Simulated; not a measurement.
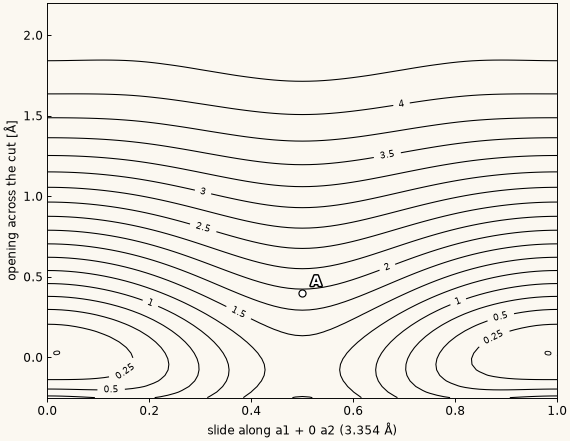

InGaN₂ (P3m1, No. 156; 8 atoms in the cell). Rigid slide and opening across a plane, one cut a cell; the plane is (0 0 1) of the conventional cell, and the faces at the cut hold N and In. The first coordinate is: slide along a1 + 0 a2 (3.354 Å); the second: opening across the cut. Nothing is relaxed (rigid halves). The grid has 6 × 5 points; 20 points were computed and 10 follow by symmetry. Points are written as (first, second). All energies are given in J/m² relative to the lowest grid point. The band gap closes in part of the range. Level of theory: DFT PBEsol, scalar-relativistic, plane waves, PAW. Settings: cutoff 520 eV, k-mesh 11×11×3 in the order of the run's cell vectors, gaussian smearing 0.03 eV, no spin polarisation.

In the figure: contour lines labelled in J/m², the point A. Between grid points the surface is interpolated.

**Which way does the force act at A, and how strong is it?**

A, at (0.500, 0.40 Å), is not a stationary point. The computed force is nearly zero along the first coordinate and 2 J/m² for each Å towards smaller values of opening across the cut.

PAW datasets: the set soft_1.

The run behind this (8 atoms in its input) took 38 min on 2 threads of Arm Neoverse N1. Launch command: `dft run input.yaml --threads 2 --pin off --max-ram 4096MiB --backend cpu --events-out ev --progress --plain --runs-dir out`. The host was shared, and the program was a development build.
